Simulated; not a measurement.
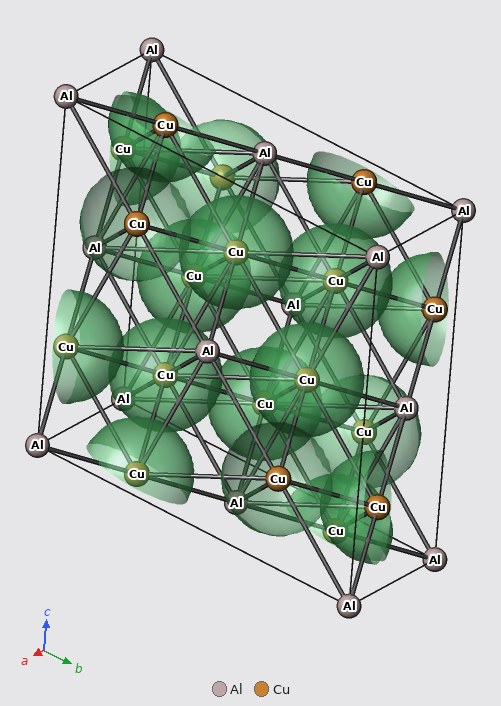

Figure. AlCu₃. Isosurface of the valence charge density (pseudo) at 0.4 e/Å³ (green), seen slightly off an axis. Sticks mark near contacts.

Space group Pm-3m; a cell that goes back to a database of computed crystals (as listed there, or changed since), not necessarily the ambient phase; computed without spin polarisation.

Method: DFT PBEsol, scalar-relativistic, plane waves, PAW.

Core electrons are frozen (PAW), and the valence fields are smoothed inside the atomic spheres.

Q: What does this surface tell about the bonding?

A: At this value the density breaks into separate islands; it holds about 85 % of the electrons treated as valence (semicore included). It bridges none of the near contacts. It is pinched off along the sampled Cu–Cu (2.57 Å) and Al–Cu (2.57 Å) contacts. On the grid the lowest density along these lines, outside the cores, is 0.28 e/Å³ (Cu–Cu, 2.57 Å) and 0.23 e/Å³ (Al–Cu, 2.57 Å).

Q: Does the calculation give a band gap?

A: It is gapless in this calculation (a metal or semimetal).

Cost: the PBEsol cell relaxation behind this (16 atoms in its input) took 1.9 min of wall time on 2 threads of Intel Xeon at 2.5 GHz (Skylake/Cascade Lake), with a peak memory of 1 GiB. The host was shared with other jobs. The program was a development build.
